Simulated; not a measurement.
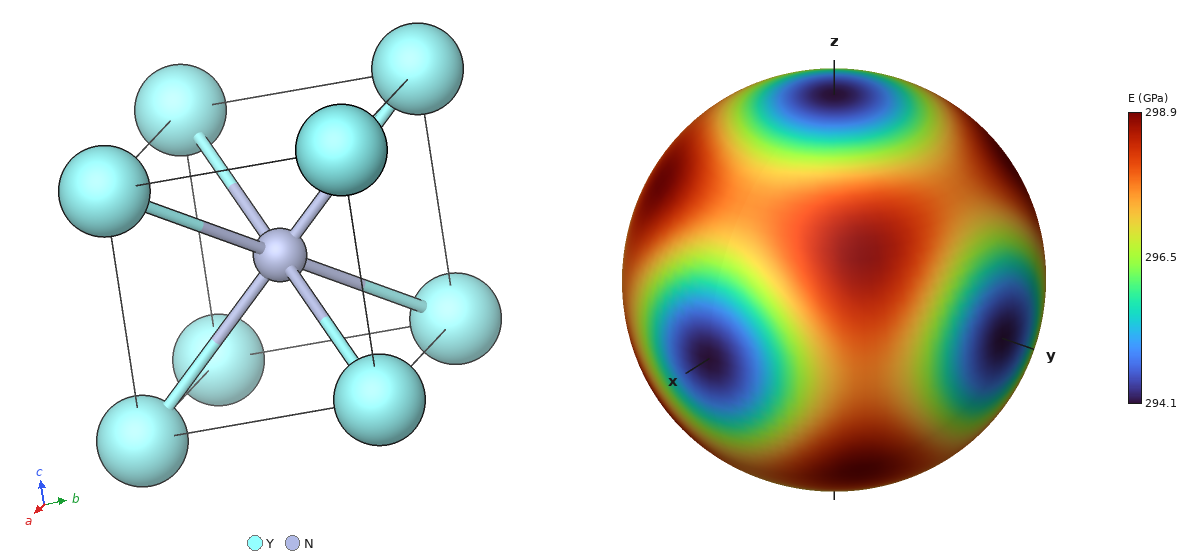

The figure shows the Young's modulus as a surface whose radius and colour give its value in each direction for YN, space group Fm-3m (No. 225). The cell is drawn beside the plot.

Structure:
```
CELL_PARAMETERS angstrom
0.00000 2.43850 2.43850
2.43850 0.00000 2.43850
2.43850 2.43850 0.00000
ATOMIC_POSITIONS crystal
Y 0.00000 0.00000 0.00000
N 0.50000 0.50000 0.50000
```

Method: plane-wave DFT, no spin polarisation; elastic constants in Voigt order on the axes of the given cell. Level: PBEsol.

```tsv
setting	value
k mesh	7×7×7
occupations	Fermi–Dirac
smearing width	0.05 eV
potentials	built-in PAW
wave cutoff	420 eV
density cutoff	1680 eV
program settings	xc grid level 2, xc grid task forces
```

Q: How anisotropic is Young's modulus?

A: Over all directions E runs from 294 to 299 GPa, a ratio of 1.02, so the solid is nearly isotropic.

Q: What is E along the Cartesian axes and along their diagonal?

A: E is 294 GPa along x, y and z alike, and 299 GPa along the body diagonal x + y + z.

The PBEsol elastic-constant run behind this (2 atoms in its input) took 2.2 s of wall time on 2 threads of Arm Neoverse V2, with a peak memory of 0.27 GiB. The host was shared, so the time is rough. The program was a development build.
